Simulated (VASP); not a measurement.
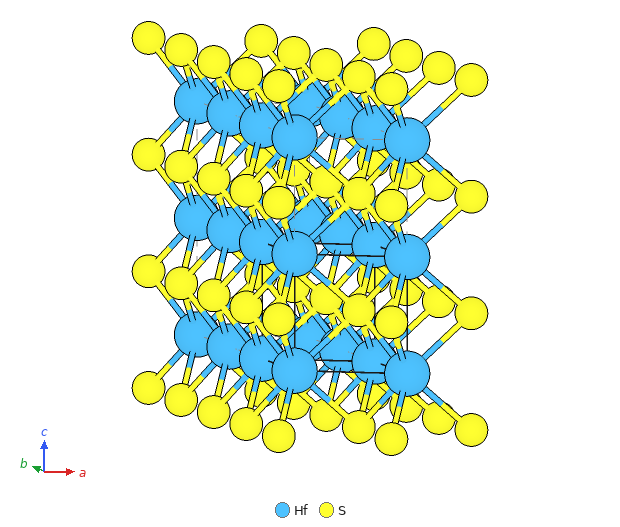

HfS (space group P-6m2, No. 187): a cell listed in the Materials Project, as set up for an electronic-structure calculation.

Bonds are taken as Hf–S below 2.9 Å. Atoms with one bond or none are removed and atoms with two bonds are replaced by edges, until no such atom is left.

What kind of net remains, and which atoms are its nodes?

A uninodal 6-connected, three-periodic net: Hf and S are 6-connected nodes.

Does the net have a name?

It is the acs net, known from WC.

Is the net interpenetrated?

It is a single net, without interpenetration.

Give the point symbol of each node (shortest cycle at each angle).

Hf and S: 4^9.6^6.

The PBE single point behind this (2 atoms in its input) needed 17 s on one MPI rank of AMD EPYC 9R45 (Zen 5). Command: `mpirun -np 1 vasp_std > vasp.out`. The host was shared, so the time is rough.
